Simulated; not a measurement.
# Single-point calculation of CsAu

The run: single-point calculation of CsAu (Pm-3m, 2 atoms in the cell). Method and program: DFT, PBEsol, all-electron LAPW, Dirac equation with spin-orbit coupling; levels at fixed fractional wave vectors of a strained or displaced cell.

The structure derives from an entry of the Crystallography Open Database. It belongs to a series of runs on one base structure; here: under 15 GPa. Figures and captions count atoms from 1; the log counts them from 0 in places.

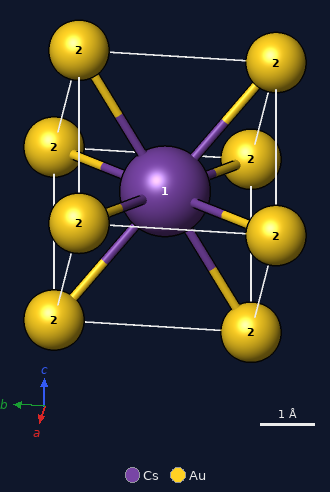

**Figure 1.** The structure (ball-and-stick view of the cell of the calculation, seen at an oblique angle; atoms are numbered from 1 in the order of the input). Near neighbours in the crystal (not all of them lie inside the picture): Cs has 8 Au at 3.19 Å; Au has 8 Cs at 3.19 Å.

Key numbers:

- outcome: converged
- space group (tolerance 0.01 Å): Pm-3m (221)
- electrons in bands (core shells apart): 60
- free energy: −729960.9640 eV
- Fermi energy: 17.363 eV
- gap on the k-point mesh: 0.19 eV
- net moment of the cell: 0.00 μB
- integrated absolute moment: 0.00 μB
- pressure: 14.71 GPa
- largest force (length of the vector): under 0.001 eV/Å
- hardware: 1 thread of Intel Xeon (Granite Rapids), 64 GiB of memory available, shared host
- wall time: 54 s
- peak memory: 0.59 GiB

Remarks:

The cell is under a pressure of 14.7 GPa at this level, so it is not at its equilibrium volume.

Input:
```yaml
crystal:
  lattice:
    - [3.68194484312, 0.0, 0.0]
    - [0.0, 3.68194484312, 0.0]
    - [0.0, 0.0, 3.68194484312]
  atoms:
    - { symbol: Cs, position: [0.5, 0.5, 0.5] }
    - { symbol: Au, position: [0.0, 0.0, 0.0] }
kpoints:
  mp_grid: { grid: [6, 6, 6] }
scf:
  occupations: { method: fixed }
  convergence: { dr2_threshold: 1.0e-10 }
hamiltonian:
  xc: pbesol
  pseudopotentials: { kind: all_electron, lapw: { basis_error: 0.0005 } }
magnetization:
  noncollinear: true
  spin_orbit: true
output:
  forces: true
  stress: true
  eigenstates:
    kpoints:
      - [0.0, 0.0, 0.0]
      - [0.0, 0.0, 0.5]
      - [0.0, 0.5, 0.0]
      - [0.5, 0.0, 0.0]
      - [0.5, 0.5, 0.5]
      - [-0.5, -0.5, 0.0]
      - [-0.5, 0.0, -0.5]
      - [0.0, -0.5, -0.5]
  eigenvalues: true
```

Launch command:
```bash
dft run input.yaml --threads 1 --pin off --max-ram 3072MiB --backend cpu --events-out ev --progress --plain --runs-dir out
```

Output:
```
LAPW: plane waves up to 7.100 Å⁻¹, error target 5.0e-4 eV per atom; Dirac's equation on spinors; Cs in spheres of 1.528 Å, 27 of its electrons in bands; Au in spheres of 1.661 Å, 33 of its electrons in bands (how accurate: hamiltonian.pseudopotentials.lapw.basis_error, Limitations)
Engine: dft, x86_64-unknown-linux-gnu
Pseudopotentials: kind: all_electron
Pseudopotential: Cs, LAPW, valence charge 27, lapw/all_electron/dirac/gaussian/Cs, Dirac's equation, gaussian nucleus
Pseudopotential: Au, LAPW, valence charge 33, lapw/all_electron/dirac/gaussian/Au, Dirac's equation, gaussian nucleus
Functional definition: PBEsol
  exchange = pbesol_x
  correlation = pbesol_c
davidson cushion auto → on  (no smearing: the cushion is to keep the highest requested band from converging to the state above it; pin scf.eigensolver.cushion to override)
non-collinear run that drives no moment, with spin-orbit: no starting moment large enough to seed its density (crystal.atoms[].spin), no starting occupations that ask for one, no magnetisation constraint and no magnetic field, so the semilocal B_xc is pinned to zero
Crystal: 2 atoms, lattice volume = 49.915 Å³
Basis set: ecut = 192.0728881015139 eV, 305 PW (Γ), exchange–correlation at level 2
Bands: 72, of which v1, the nominal top of the filled ones, is band 60 counted from 1 (59 counted from 0)
Symmetry: 48 space group operations + 48 with time reversal
Magnetic group: BNS 221.93 (UNI 1595), of the structure as read, at distance tolerance 3.7e-5 Å
k-points: 20 of 216
Non-local potential: Cs, projectors of the file, none
Non-local potential: Au, projectors of the file, none
Initial density: superposition of atomic densities (chi_scale 0.1, normalization cell, long waves kept (reshape's long-wave potential 0.00 eV rms))
Initial wavefunctions: plane waves of lowest kinetic energy (no species holds an atomic orbital)
Functional: x = pbesol(κ = 0.804, μ = 0.12345679012345678), c = pbesol(β = 0.046)
iter 1 solved again at ethr=1.06e-4 eV; its pass at ethr=1.00e-1 eV (dr2=6.34e-2 eV) is discarded
SCF iter   1: F=—  HF=-729961.194944 eV  |F-HF|=—  |Δ(HF+E_count)|=         —  Δρ=8.39e-3  dr2=6.34e-2  dr2_m=0.00e0 (ungated)  ethr=1.06e-4  |M|=0.00e0 ∫|m|=0.00e0 μB  β_m=0.30  ⟨swp⟩=3.1  Hψ=9532  notcnv=0
preconditioner: auto → Resta (q_TF=auto, 2.813 Å⁻¹)  ε∞=4.7  [insulator: Δε(μ)=0.074 eV  Ē_g=12.291 eV  n_scr=18 (ndim 8)  ℏωp=23.5 eV  f_vac=0.000  ε∞_Penn≈4.7]
spin=Noncollinear: Resta preconditioning applied to the charge; magnetization (m_x, m_y, m_z) channels mix plain (no charge-response kernel on spin).
SCF iter   2: F=—  HF=-729961.012031 eV  |F-HF|=—  |Δ(HF+E_count)|=   1.83e-1  Δρ=8.60e-3  dr2=9.45e-2  dr2_m=0.00e0 (ungated)  ethr=1.06e-4  |M|=0.00e0 ∫|m|=0.00e0 μB  β_m=0.34  ⟨swp⟩=2.9  Hψ=4774  notcnv=0
SCF iter   3: F=—  HF=-729960.983485 eV  |F-HF|=—  |Δ(HF+E_count)|=   2.85e-2  Δρ=6.56e-3  dr2=5.71e-2  dr2_m=0.00e0 (ungated)  ethr=1.06e-4  |M|=0.00e0 ∫|m|=0.00e0 μB  β_m=0.58  ⟨swp⟩=2.2  Hψ=4710  notcnv=0
SCF iter   4: F=—  HF=-729960.965083 eV  |F-HF|=—  |Δ(HF+E_count)|=   1.84e-2  Δρ=2.68e-3  dr2=1.03e-2  dr2_m=0.00e0 (ungated)  ethr=9.51e-5  |M|=0.00e0 ∫|m|=0.00e0 μB  β_m=0.77  ⟨swp⟩=2.5  Hψ=4519  notcnv=0
iter 5 solved again at ethr=5.95e-7 eV; its pass at ethr=1.72e-5 eV (dr2=3.57e-4 eV) is discarded
SCF iter   5: F=—  HF=-729960.964494 eV  |F-HF|=—  |Δ(HF+E_count)|=         —  Δρ=5.70e-4  dr2=3.57e-4  dr2_m=0.00e0 (ungated)  ethr=5.95e-7  |M|=0.00e0 ∫|m|=0.00e0 μB  β_m=0.78  ⟨swp⟩=2.0  Hψ=7897  notcnv=0
the basis was enlarged: its passes take 445.6 KiB over the memory plan, 1 of 1 planned eigensolver slots
SCF iter   6: F=—  HF=-729960.964011 eV  |F-HF|=—  |Δ(HF+E_count)|=   4.83e-4  Δρ=1.75e-4  dr2=9.73e-6  dr2_m=0.00e0 (ungated)  ethr=5.95e-7  |M|=0.00e0 ∫|m|=0.00e0 μB  β_m=0.83  ⟨swp⟩=2.0  Hψ=4700  notcnv=0
SCF iter   7: F=—  HF=-729960.964007 eV  |F-HF|=—  |Δ(HF+E_count)|=   4.28e-6  Δρ=5.28e-5  dr2=1.91e-6  dr2_m=0.00e0 (ungated)  ethr=1.62e-8  |M|=0.00e0 ∫|m|=0.00e0 μB  β_m=0.75  ⟨swp⟩=3.0  Hψ=4954  notcnv=0
SCF iter   8: F=—  HF=-729960.964005 eV  |F-HF|=—  |Δ(HF+E_count)|=   1.34e-6  Δρ=2.94e-5  dr2=5.36e-7  dr2_m=0.00e0 (ungated)  ethr=3.18e-9  |M|=0.00e0 ∫|m|=0.00e0 μB  β_m=0.88  ⟨swp⟩=2.8  Hψ=4731  notcnv=0
SCF iter   9: F=—  HF=-729960.964005 eV  |F-HF|=—  |Δ(HF+E_count)|=   4.98e-8  Δρ=4.76e-6  dr2=1.46e-8  dr2_m=0.00e0 (ungated)  ethr=8.93e-10  |M|=0.00e0 ∫|m|=0.00e0 μB  β_m=0.91  ⟨swp⟩=2.0  Hψ=4701  notcnv=0
SCF iter  10: F=—  HF=-729960.964005 eV  |F-HF|=—  |Δ(HF+E_count)|=   3.38e-9  Δρ=1.03e-6  dr2=5.16e-10  dr2_m=0.00e0 (ungated)  ethr=2.44e-11  |M|=0.00e0 ∫|m|=0.00e0 μB  β_m=0.96  ⟨swp⟩=3.0  Hψ=4854  notcnv=0
SCF iter  11: F=—  HF=-729960.964005 eV  |F-HF|=—  |Δ(HF+E_count)|=  5.82e-10  Δρ=3.36e-7  dr2=5.68e-11  dr2_m=0.00e0 (ungated)  ethr=1.03e-11 (applied; sched 1.00e-12)  |M|=0.00e0 ∫|m|=0.00e0 μB  β_m=0.92  ⟨swp⟩=2.0  Hψ=4700  notcnv=0
SCF iter  12: F=-729960.964005 eV  HF=-729960.964005 eV  |F-HF|=2.33e-10  |Δ(HF+E_count)|=  1.16e-10  Δρ=7.08e-8  dr2=2.91e-12  dr2_m=0.00e0 (ungated)  ethr=1.03e-11 (applied; sched 1.00e-12)  |M|=0.00e0 ∫|m|=0.00e0 μB  ⟨swp⟩=2.0  Hψ=4700  notcnv=0
SCF 1 converged in 12 iterations: F = -729960.964005 eV  dr2 = 2.91e-12
```

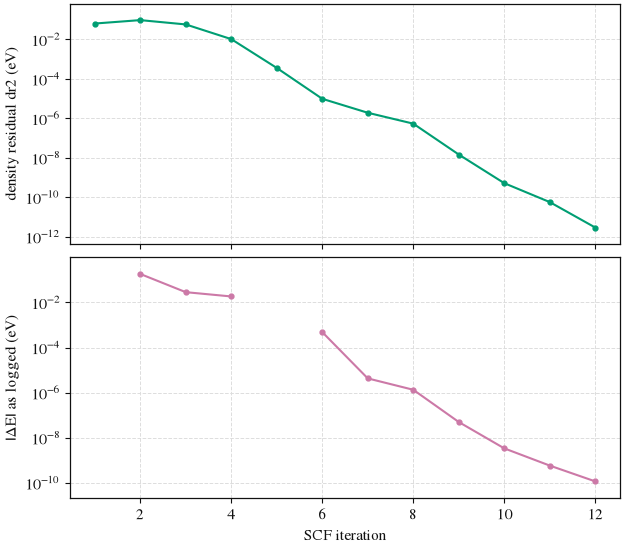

**Figure 2.** Convergence of the self-consistent field: density residual dr2 and size of the energy change against the SCF iteration. The residual falls almost steadily, with no more than small rises.

```
NSCF: frozen V_eff on 8 k-points
SCF converged after 12 iterations
Magnetization: |M| = 0.0000 μB,  M = (+0.0000, +0.0000, +0.0000) μB
Absolute magnetization: 0.0000 μB (∫|m|)
  site 0: m = (+0.0000, +0.0000, +0.0000) μB, |m| = 0.0000 μB  (R = 1.53 Å)
  site 1: m = (+0.0000, +0.0000, +0.0000) μB, |m| = 0.0000 μB  (R = 1.66 Å)
Free energy (F): -729960.964005 eV
Harris-Foulkes:  -729960.964005 eV  (|F-HF|=2.33e-10)
Internal energy: -729960.964005 eV  (E = F + TS)
E sigma→0 (E₀):  -729960.964005 eV
Fermi energy:    17.362527 eV
--- Per-component energies (eV) ---
  E_band       = -2772.705024
  E_kinetic    = 820341.957681
  E_xc         = -14964.268252
  E_electrostatic = -1535338.653434  (all electrons and nuclei)
  E_smearing   = -0.000000  (= −TS)
  E_closure    = 0.000000  (closes the sum)
  E_atoms      = -729956.400797  (free atoms, spherical and without spin; not in F)
  Σ components = -729960.964005   (vs F -729960.964005, Δ=0.00e0)
  Basis errors (estimates in eV, not in F): energy 1.5e-4 per atom: plane waves 1.3e-4 (9.5e-5 summed), levels above the bands 0.0e0, relativity 6.0e-8, radial functions 1.8e-5, core shells 9.8e-8; eigenvalues (radial functions only) 2.1e-6; not estimated: angular momenta, meshes, grids; target (lapw.basis_error) 5.0e-4; muffin-tin radii Cs 1.528 Å, Au 1.661 Å
--- Forces (eV/Å), atoms counted from 1 ---
  atom   1  Cs     0.00000000    -0.00000000     0.00000000
  atom   2  Au    -0.00000000     0.00000000     0.00000000
  max |Σ_I F_I| component: 1.35e-27 eV/Å
--- Stress (GPa, compression-positive) ---
       14.707815       0.000000       0.000000
        0.000000      14.707815       0.000000
        0.000000       0.000000      14.707815
  P = ⅓ Tr σ = 14.7078 GPa (147.078 kbar)
--- Band table (eV; the first three rows and the last of 20) ---
  k-point 0: bands = ["-196.7966", "-196.7966", "-147.1207", "-147.1207", "-133.3232", "-133.3232", "-133.3232", "-133.3232", "-87.1929", "-87.1929", "-62.2369", "-62.2369", "-62.2369", "-62.2369", "-62.2330", "-62.2330", "-58.4256", "-58.4256", "-58.4234", "-58.4234", "-58.4234", "-58.4234", "-58.4197", "-58.4197", "-52.5281", "-52.5281", "-52.5281", "-52.5281", "-50.9577", "-50.9577", "-50.2419", "-50.2419", "-50.2419", "-50.2419", "-50.2381", "-50.2381", "-34.3730", "-34.3730", "-34.3730", "-34.3730", "-4.4544", "-4.4544", "8.3536", "8.3536", "10.0800", "10.0800", "10.0800", "10.0800", "12.6430", "12.6430", "12.6430", "12.6430", "13.2735", "13.2735", "14.1800", "14.1800", "14.1800", "14.1800", "14.7393", "14.7393", "21.3110", "21.3110", "21.3110", "21.3110", "24.1702", "24.1702", "26.0323", "26.0323", "26.0323", "26.0323", "27.6206", "27.6206"]
  k-point 1: bands = ["-196.7966", "-196.7966", "-147.1207", "-147.1207", "-133.3232", "-133.3232", "-133.3232", "-133.3232", "-87.1929", "-87.1929", "-62.2369", "-62.2369", "-62.2369", "-62.2369", "-62.2330", "-62.2330", "-58.4256", "-58.4256", "-58.4234", "-58.4234", "-58.4234", "-58.4234", "-58.4197", "-58.4197", "-52.5281", "-52.5281", "-52.5280", "-52.5280", "-50.9578", "-50.9578", "-50.2419", "-50.2419", "-50.2418", "-50.2418", "-50.2381", "-50.2381", "-34.3742", "-34.3742", "-34.3728", "-34.3728", "-4.3840", "-4.3840", "8.0223", "8.0223", "9.4710", "9.4710", "10.0642", "10.0642", "12.7012", "12.7012", "12.9209", "12.9209", "14.1522", "14.1522", "14.2399", "14.2399", "14.3574", "14.3574", "14.8165", "14.8165", "21.1282", "21.1282", "21.4961", "21.4961", "23.3166", "23.3166", "24.4022", "24.4022", "24.6347", "24.6347", "27.4975", "27.4975"]
  k-point 2: bands = ["-196.7966", "-196.7966", "-147.1207", "-147.1207", "-133.3232", "-133.3232", "-133.3232", "-133.3232", "-87.1929", "-87.1929", "-62.2369", "-62.2369", "-62.2369", "-62.2369", "-62.2330", "-62.2330", "-58.4256", "-58.4256", "-58.4234", "-58.4234", "-58.4234", "-58.4234", "-58.4197", "-58.4197", "-52.5281", "-52.5281", "-52.5279", "-52.5279", "-50.9580", "-50.9580", "-50.2419", "-50.2419", "-50.2416", "-50.2416", "-50.2382", "-50.2382", "-34.3766", "-34.3766", "-34.3726", "-34.3726", "-4.2362", "-4.2362", "7.1353", "7.1353", "9.1101", "9.1101", "10.0307", "10.0307", "12.8213", "12.8213", "13.3861", "13.3861", "14.3568", "14.3568", "14.7156", "14.7156", "15.0163", "15.0163", "15.6924", "15.6924", "19.8958", "19.8958", "20.7512", "20.7512", "22.0844", "22.0844", "22.6540", "22.6540", "25.5973", "25.5973", "27.1521", "27.1521"]
  k-point 19: bands = ["-196.7966", "-196.7966", "-147.1207", "-147.1207", "-133.3232", "-133.3232", "-133.3232", "-133.3232", "-87.1927", "-87.1927", "-62.2369", "-62.2369", "-62.2369", "-62.2369", "-62.2330", "-62.2330", "-58.4256", "-58.4256", "-58.4234", "-58.4234", "-58.4234", "-58.4234", "-58.4197", "-58.4197", "-52.5278", "-52.5278", "-52.5278", "-52.5278", "-50.9591", "-50.9591", "-50.2413", "-50.2413", "-50.2413", "-50.2413", "-50.2383", "-50.2383", "-34.3792", "-34.3792", "-34.3792", "-34.3792", "-3.6858", "-3.6858", "6.9452", "6.9452", "8.1755", "8.1755", "8.1755", "8.1755", "13.8631", "13.8631", "13.8631", "13.8631", "15.1906", "15.1906", "15.4053", "15.4053", "15.4053", "15.4053", "16.9338", "16.9338", "17.5483", "17.5483", "17.7471", "17.7471", "17.7471", "17.7471", "28.7316", "28.7316", "29.2513", "29.2513", "29.2513", "29.2513"]
```
